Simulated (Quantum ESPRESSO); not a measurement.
Run report: InSe, band-structure run (part 3 of 3)

The same run, continued: InSe (R3m, 4 atoms in the cell); Kohn-Sham DFT of a periodic cell, LDA, GBRV 1.5 LDA, no spin polarisation (Quantum ESPRESSO 7.5); cutoff 761.92 eV, 8×8×8 k-mesh, fermi-dirac of 0.05 eV. The structure derives from an entry of the Crystallography Open Database.

Geometry of the input (Å; fractional positions):
```
2.0000  1.1547  8.4400
-2.0000  1.1547  8.4400
0.0000  -2.3094  8.4400
In 0.8886  0.8886  0.8886
In 0.0000  0.0000  0.0000
Se 0.1719  0.1719  0.1719
Se 0.3835  0.3835  0.3835
```

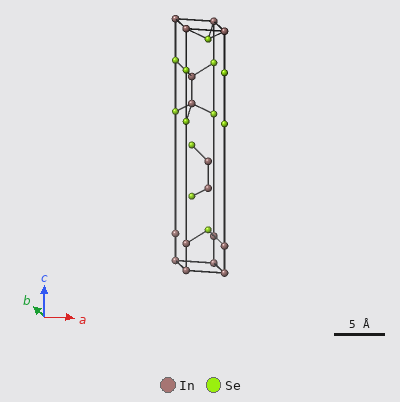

*The structure (ball-and-stick view of the cell 3 times as large as that of the calculation, set on its symmetry axes, seen slightly off an axis). An atom can appear more than once, as a periodic image.*

File bands.in
```
&CONTROL
  calculation = 'bands'
  prefix = 'pwscf'
  outdir = './tmp'
  pseudo_dir = './pseudo'
  disk_io = 'low'
  verbosity = 'high'
/
&SYSTEM
  ibrav = 0
  celldm(1) = 8
  nat = 4
  ntyp = 2
  ecutwfc = 56
  ecutrho = 448
  nbnd = 27
  occupations = 'smearing'
  smearing = 'fd'
  degauss = 0.00367493
/
&ELECTRONS
  conv_thr = 1d-08
  electron_maxstep = 120
  mixing_beta = 0.5
  diago_full_acc = .true.
  startingwfc = 'random'
/
ATOMIC_SPECIES
In   114.8180 in_lda_v1.4.uspp.F.UPF
Se    78.9710 se_lda_v1.uspp.F.UPF
CELL_PARAMETERS alat
  0.4724315311564   0.2727584716917   1.9936610614802
 -0.4724315311564   0.2727584716917   1.9936610614802
  0.0000000000000  -0.5455169433835   1.9936610614802
ATOMIC_POSITIONS crystal
In     0.8886000000    0.8886000000    0.8886000000
In     0.0000000000    0.0000000000    0.0000000000
Se     0.1719000000    0.1719000000    0.1719000000
Se     0.3835000000    0.3835000000    0.3835000000
K_POINTS crystal
60
 0.0000000000  0.0000000000  0.0000000000 1
 0.0555555556  0.0000000000  0.0000000000 1
 0.1111111111  0.0000000000  0.0000000000 1
 0.1666666667  0.0000000000  0.0000000000 1
 0.2222222222  0.0000000000  0.0000000000 1
 0.2777777778  0.0000000000  0.0000000000 1
 0.3333333333  0.0000000000  0.0000000000 1
 0.3888888889  0.0000000000  0.0000000000 1
 0.4444444444  0.0000000000  0.0000000000 1
 0.5000000000  0.0000000000  0.0000000000 1
 0.5000000000  0.0358290345 -0.0358290345 1
 0.5000000000  0.0716580690 -0.0716580690 1
 0.5000000000  0.1074871035 -0.1074871035 1
 0.5000000000  0.1433161380 -0.1433161380 1
 0.5000000000  0.1791451724 -0.1791451724 1
 0.8208548276  0.5000000000  0.1791451724 1
 0.7887693448  0.5000000000  0.2112306552 1
 0.7566838620  0.5000000000  0.2433161380 1
 0.7245983793  0.5000000000  0.2754016207 1
 0.6925128965  0.5000000000  0.3074871035 1
 0.6604274138  0.5000000000  0.3395725862 1
 0.6283419310  0.5000000000  0.3716580690 1
 0.5962564483  0.5000000000  0.4037435517 1
 0.5641709655  0.5000000000  0.4358290345 1
 0.5320854828  0.5000000000  0.4679145172 1
 0.5000000000  0.5000000000  0.5000000000 1
 0.3333333333  0.3333333333  0.3333333333 1
 0.1666666667  0.1666666667  0.1666666667 1
 0.0000000000  0.0000000000  0.0000000000 1
 0.0308702351  0.0000000000 -0.0308702351 1
 0.0617404702  0.0000000000 -0.0617404702 1
 0.0926107053  0.0000000000 -0.0926107053 1
 0.1234809404  0.0000000000 -0.1234809404 1
 0.1543511756  0.0000000000 -0.1543511756 1
 0.1852214107  0.0000000000 -0.1852214107 1
 0.2160916458  0.0000000000 -0.2160916458 1
 0.2469618809  0.0000000000 -0.2469618809 1
 0.2778321160  0.0000000000 -0.2778321160 1
 0.3087023511  0.0000000000 -0.3087023511 1
 0.3395725862  0.0000000000 -0.3395725862 1
 0.6604274138  0.3395725862  0.0000000000 1
 0.6283419310  0.3716580690  0.0000000000 1
 0.5962564483  0.4037435517  0.0000000000 1
 0.5641709655  0.4358290345  0.0000000000 1
 0.5320854828  0.4679145172  0.0000000000 1
 0.5000000000  0.5000000000  0.0000000000 1
 0.6604274138  0.6604274138  0.1791451724 1
 0.6443846724  0.6443846724  0.2112306552 1
 0.6283419310  0.6283419310  0.2433161380 1
 0.6122991896  0.6122991896  0.2754016207 1
 0.5962564483  0.5962564483  0.3074871035 1
 0.5802137069  0.5802137069  0.3395725862 1
 0.5641709655  0.5641709655  0.3716580690 1
 0.5481282241  0.5481282241  0.4037435517 1
 0.5320854828  0.5320854828  0.4358290345 1
 0.5160427414  0.5160427414  0.4679145172 1
 0.5000000000  0.5000000000  0.5000000000 1
 0.5000000000  0.0000000000  0.0000000000 1
 0.6604274138  0.1697862931  0.1697862931 1
 0.8208548276  0.3395725862  0.3395725862 1
```

Launched with:
```bash
OMP_NUM_THREADS=1 mpirun -n 2 pw.x -nk 2 -in pw.in > pw.out
OMP_NUM_THREADS=1 mpirun -n 2 pw.x -nk 2 -in bands.in > bands.out
```

Key numbers

```csv
quantity,value
outcome,converged
space group (tolerance 0.01 Å),R3m (160)
electrons treated,38
free energy,−4799.3315 eV
Fermi energy,6.100 eV
gap on the k-point mesh,0.20 eV
gap on the band path,0.20 eV
pressure,−1.63 GPa
largest force (length of the vector),0.247 eV/Å
hardware,"2 threads of Arm Neoverse V1, 24 GiB of memory available, shared host"
wall time,16 min (CPU time 32 min)
peak memory,0.92 GiB
```
